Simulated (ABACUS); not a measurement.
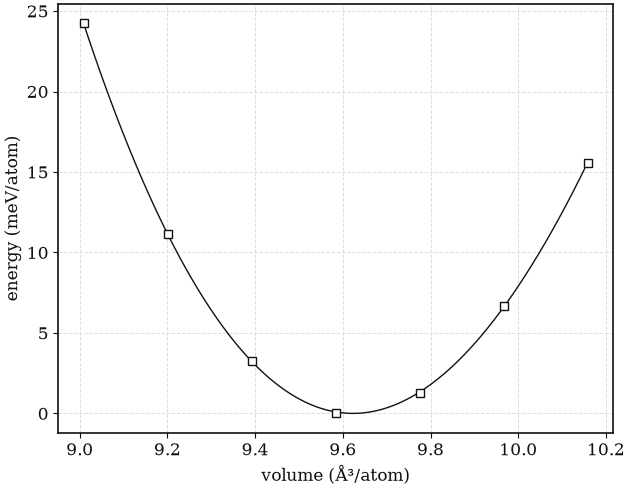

The figure shows the energy against volume.

Calculation (ABACUS 3.10.1): DFT in plane waves or numerical atomic orbitals with pseudopotentials, collinear spins; energies at scaled volumes of the given cell, shape and fractions fixed, counted from the fit's minimum, third-order Birch-Murnaghan fit. Level: PBE, collinear spin.

Question: For which of these solids was it computed?
A. CoO, I4/mmm (No. 139)
B. Ni, Im-3m (No. 229)
C. Co, P6_3/mmc (No. 194)

Answer: A, CoO: energy from 0.05 meV/atom to 24.24 meV/atom, V0 9.623 Å³/atom, B0 181 GPa. The others give: Co, energy from 0.00 meV/atom to 53.39 meV/atom, V0 10.85 Å³/atom, B0 222 GPa; Ni, energy from 0.13 meV/atom to 75.95 meV/atom, V0 11.05 Å³/atom, B0 180 GPa.

For Co, limits of the calculation: home made orbitals; the atomic fractions, and in a volume scan the shape, are frozen while scaling, which makes layered, chain and framework solids too stiff.

For CoO, limits of the calculation: home made orbitals; the atomic fractions, and in a volume scan the shape, are frozen while scaling, which makes layered, chain and framework solids too stiff.

For Ni, limits of the calculation: home made orbitals.

Run times: 21 timed runs behind this (PBE equation of state) needed 14 s to 2.9 min of wall time each (median 24 s), on 4 MPI ranks of AMD EPYC 7B13 (Zen 3) or Intel Xeon Platinum 8559C (Emerald Rapids). Launch command: `OMP_NUM_THREADS=1 mpirun -np 4 abacus > log`. The hosts were shared with other jobs, which can slow a run.
